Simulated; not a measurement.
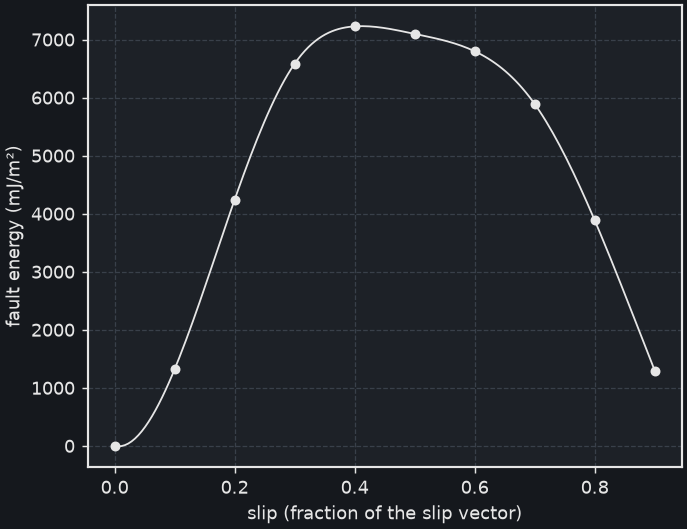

Plotted: fault energy against slip for Al₂O₃, space group C2/c (No. 15).

Starting cell:
```xyz
20
Lattice="-4.3706 2.8526 -0.0261 -4.3706 -2.8526 -0.0261 -4.2602 0.0000 9.2471" Properties=species:S:1:pos:R:3 pbc="T T T"
Al   -7.4672    0.5183    0.3248
Al   -9.5972    0.5183    4.9484
Al   -5.5341   -0.5183    8.8701
Al   -3.4040   -0.5183    4.2465
Al  -10.6623   -0.5183    7.2602
Al   -8.5322   -0.5183    2.6366
Al   -2.3390    0.5183    1.9348
Al   -4.4691    0.5183    6.5583
O   -10.1808    0.6239    8.5129
O    -8.0507    0.6239    3.8893
O    -8.0982    2.6167    8.0652
O    -5.9681    2.6167    3.4416
O    -6.0156    0.6239    7.6174
O    -3.8856    0.6239    2.9938
O    -2.8205   -0.6239    0.6820
O    -4.9506   -0.6239    5.3056
O    -4.9031   -2.6167    1.1298
O    -7.0332   -2.6167    5.7534
O    -6.9857   -0.6239    1.5776
O    -9.1157   -0.6239    6.2011
```

Calculation: rigid slide of a crystal across a plane by tilting cell vector c, one fault a cell, unrelaxed, by plane-wave density functional theory with PAW datasets, free energies less that of the undisturbed cell; scalar-relativistic. Level: r2SCAN, no spin polarisation.

wave cutoff 500 eV; k mesh 5×5×3; occupations Gaussian; smearing width 0.05 eV; k shift (0, 0, 0) (mesh steps); start relaxed; height of the cut 0 (fraction of cell vector c); slip vector (1, -1) (multiples of cell vectors a and b).

From this curve and the settings, what does the calculation give for the shear traction and gap on the k mesh at the same points?

The shear traction goes from −0.01 GPa at slip 0.0 to −40.75 GPa at 0.9, not monotonically, with a high of 52.51 GPa at 0.2 and a low of −44.25 GPa at 0.8. The gap on the k mesh is zero at slip 0.5, 0.6 and 0.7 and open elsewhere, at most 5.438 eV at 0.0.

```
slip (fraction of the slip vector)  shear traction (GPa)  gap on the k mesh (eV)
                               0.0                 -0.01                   5.438
                               0.1                 42.83                   4.787
                               0.2                 52.51                   3.122
                               0.3                 25.87                   1.318
                               0.4                  0.36                   0.541
                               0.5                 -2.87                   0.000
                               0.6                 -9.29                   0.000
                               0.7                -24.06                   0.000
                               0.8                -44.25                   1.183
                               0.9                -40.75                   3.872
```

Caveats: gap closes along the scan on a mesh chosen for the insulator; odd k mesh can miss points on the zone edge.

Time and hardware: 10 of the runs behind this (r2SCAN single point; inputs of 20 atoms) took 11 to 20 s of wall time each (median 14 s), on 2 threads of AMD EPYC 9R45 (Zen 5). Launch command: `dft run input.yaml --threads 2 --pin off --max-ram 5120MiB --backend cpu --events-out ev --progress --plain --runs-dir out`. The hosts were shared, so the times are rough. The program was a development build.
